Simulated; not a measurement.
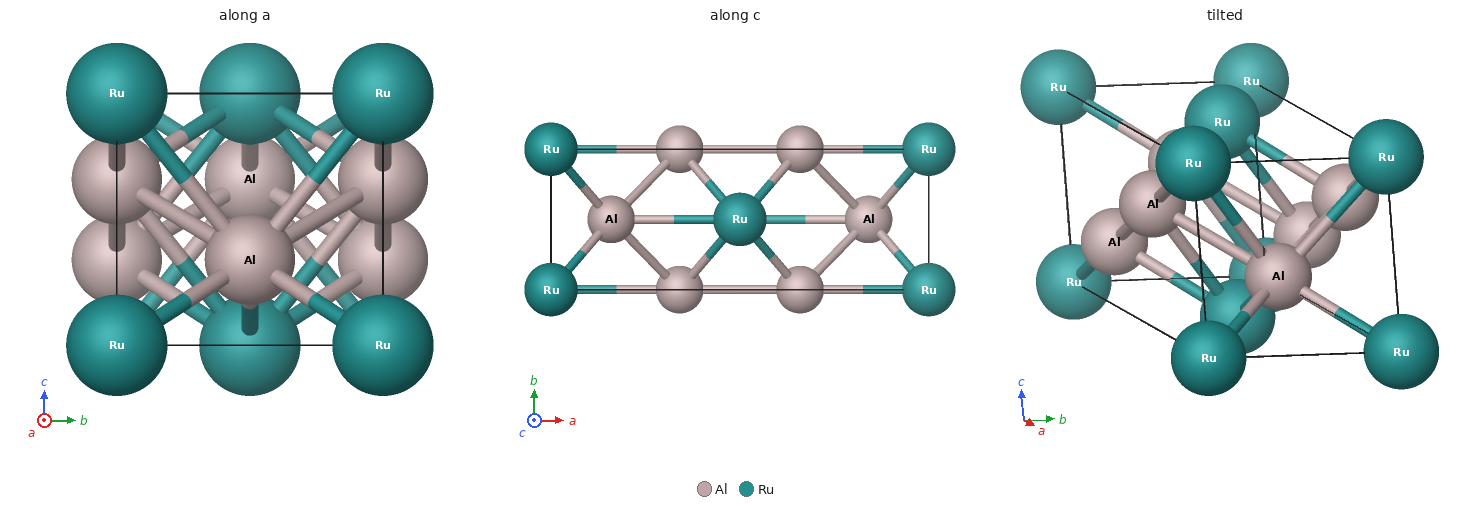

Ball-and-stick representation of a periodic structure, projected along the a axis, along the c axis and slightly off an axis. The box is the conventional unit cell; atoms on or close to its faces, edges and corners are drawn wherever they repeat.

The cell is given by a = 8.96 Å, b = 3.15 Å, c = 3.15 Å, α = 90.00°, β = 108.86°, γ = 90.00°.

The composition is Al2Ru.

Question: What lattice type does the structure have?

Answer: Base-centred monoclinic.

Question: Give the space group.

Answer: C2/m (No. 12), with Al on 4i and Ru on 2a.

The structure comes from a structure listed in the Materials Project. Later steps of the study changed the cell or its atoms. The atoms were relaxed in a fixed cell with the program, DFT PBE, scalar-relativistic, plane waves, PAW.

Timing: the PBE relaxation behind this (6 atoms in its input) needed 54 s (wall time) on one thread (processor not recorded). The program was a development build.
